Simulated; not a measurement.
The calculation's input:

```
crystal:
  lattice:
    - [5.609497607, 0.0, 0.0]
    - [0.0, 5.609497607, 0.0]
    - [0.0, 0.0, 3.2793347528]
  atoms:
    - { symbol: Zn, position: [0.1830501598, 0.1830523868, 0.5] }
    - { symbol: Zn, position: [0.8169472775, 0.8169495044, 0.5] }
    - { symbol: Zn, position: [0.6830526119, 0.316949348, 0.0] }
    - { symbol: Zn, position: [0.3169497295, 0.6830522304, 0.0] }
    - { symbol: O, position: [0.8097543092, 0.1902591116, 0.5] }
    - { symbol: O, position: [0.1902819029, 0.8097315179, 0.5] }
    - { symbol: O, position: [0.6902461431, 0.6902613927, 0.0] }
    - { symbol: O, position: [0.3097185493, 0.309733799, 0.0] }
basis:
  ecutwfc: 520.0
kpoints:
  mp_grid: { grid: [6, 6, 8] }
hamiltonian:
  xc: pbe
  pseudopotentials: { kind: paw, paw: { folder: soft_1 } }
scf:
  occupations: { method: gaussian, width: 0.05 }
output:
  forces: true
  stress: true
  eigenvalues: true
  write_density: true
  write_potential: true
  elf: true
  volumetric_format: npy
```

Command:

```sh
dft run input.yaml --threads 4 --pin off --max-ram 8192MiB --backend cpu --events-out ev --progress --plain --runs-dir out
```

Below, planes, directions and counts refer to the conventional cell (a = 5.61 Å, b = 5.61 Å, c = 3.28 Å, α = 90.00°, β = 90.00°, γ = 90.00°).

Space group P4₂/mnm (the run itself found Pmn21); a cell that goes back to a database of computed crystals (as listed there, or changed since), not necessarily the ambient phase; not relaxed (largest force 0.8 eV/Å); PAW files of the earlier set (soft_1).

Level of theory: DFT PBE, scalar-relativistic, plane waves, PAW.

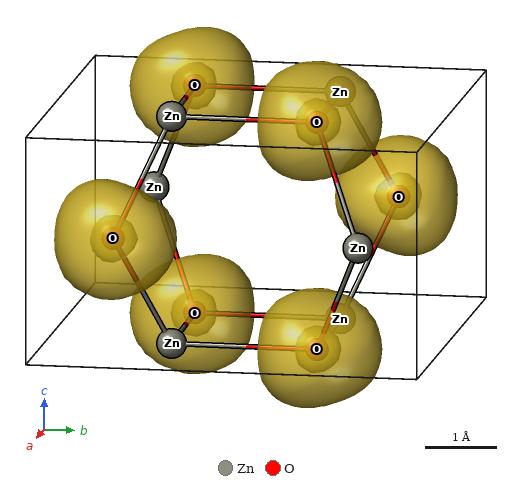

ZnO. Isosurface of the ELF at 0.65 (yellow), seen at an oblique angle. Only the valence region is drawn (cores and ρ < 0.01 e/Å³ removed). Sticks mark near contacts.

Core electrons are frozen (PAW), and the valence fields are smoothed inside the atomic spheres.

**Where are the electrons localised?**

At this value the surface marks out four regions wrapped around O (the valence shell of each), counted in one cell of 8 atoms. Any copies at cell faces, edges or corners count once. Along the contacts the grid gives the following. Zn–O (1.92 Å): the ELF peaks at about 0.85 in the valence shell of O, 0.6 Å from its nucleus, and is about 0.25 at the midpoint (no localised pair shows between them). Zn–O (2.09 Å): the ELF peaks at about 0.85 in the valence shell of O, 0.6 Å from its nucleus, and is about 0.20 at the midpoint: no shared electron pair shows on this line.

Run time: the PBE single point behind this (8 atoms in its input) took 43 s on 4 threads of Arm Neoverse N1, with a peak memory of 0.65 GiB. The host was shared, and the program was a development build.
